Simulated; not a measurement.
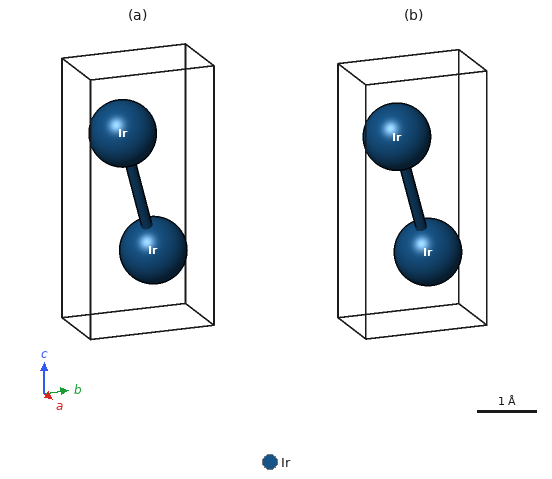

The structure of solid Ir (set up in P-1) before (left) and after (right) a relaxation, at one scale.

Style: ball-and-stick. Shown: the cell of the calculation, slightly off an axis.

The run lets cell and atoms move, from this start: all atoms moved at random, sigma 0.02 A a component.

The calculation used an electronic-structure code, Kohn-Sham DFT of a periodic cell, LDA, built-in PAW.

Input file:
```yaml
crystal:
  lattice:
    - [2.75137789, 0.0, 0.0]
    - [-1.37568895, 2.38276315, 0.0]
    - [0.0, 0.0, 4.46229]
  atoms:
    - { symbol: Ir, position: [0.66935147, 0.3368738, 0.74829509] }
    - { symbol: Ir, position: [0.33064853, 0.6631262, 0.25170491] }
hamiltonian:
  xc: lda
  pseudopotentials: { kind: paw }
kpoints:
  mp_grid: { grid: [11, 11, 6] }
scf:
  occupations: { method: fermi_dirac, width: 0.05 }
output:
  forces: true
  stress: true
  eigenvalues: true
relax:
  f_tol: 0.01
  max_steps: 40
  cell: { stress_tol: 0.05, p_target: 5.0 }
```

Command:
```bash
dft run input.yaml --threads 2 --pin off --max-ram 5632MiB --backend cpu --events-out ev --progress --plain --runs-dir out
```

Q: Describe what moved and what it gained.

A: The largest moves relative to the cell, 0.011 Å, are those of Ir atoms. Cell: a = b 2.751 → 2.695 Å (−2.1 %), c 4.462 → 4.370 Å (−2.1 %). Volume −6.1 %. Among the contacts that change: Ir–Ir 2.761 → 2.682 Å, Ir–Ir 2.751 → 2.695 Å, Ir–Ir 2.719 → 2.682 Å. The space group (tolerance 0.01 Å) goes from P-1 (No. 2) to P6_3/mmc (No. 194). The energy falls by 40.3 meV per atom in 3 accepted moves (5 points after the start). With the target pressure of 5 GPa, the enthalpy E + pV changes by −68.0 meV per atom. The largest force component goes from 0.14 to under 0.0001 eV/Å. The pressure goes from −17.76 to 5.04 GPa. The line search rejected the trial step at point 1 of the run, counted from 0. At 1 point the geometry stayed and the basis and grid were re-selected for the new cell (energy shift of 0.3 meV per atom at most each time).

Run time: the LDA cell relaxation behind this (2 atoms in its input) took 31 s (wall time) on 2 threads of Intel Xeon at 2.7 GHz, with a peak memory of 0.5 GiB. The host was shared with other jobs. The program was a development build.
